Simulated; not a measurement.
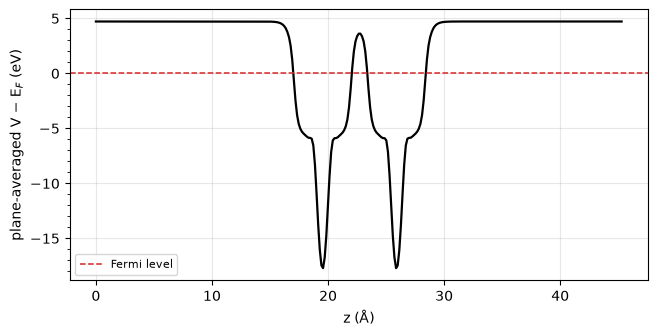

MoSe₂ (slab). Plane average of the electrostatic potential energy of an electron across the slab.

Not relaxed (largest force 0.5 eV/Å); computed without spin polarisation.

Level of theory: DFT LDA, scalar-relativistic, plane waves, PAW.

In a PAW calculation such maps are meaningful between the atoms, not at the nuclei.

> How far above the Fermi level of the calculation is the vacuum level?

4.7 eV. The slab has a gap, so where the Fermi level lies in it, or at its edge, is a convention, and this isn't a work function in the metallic sense.

> How thick is the slab, and how wide the vacuum?

The outermost nuclei are 9.7 Å apart, in 6 atomic planes; the rest of the cell's height, 35.7 Å, is vacuum.

Cost: the run behind this (6 atoms in its input) took 20 s of wall time on 2 threads of Arm Neoverse V2, with a peak memory of 0.8 GiB. The host was shared with other jobs. The program was a development build.
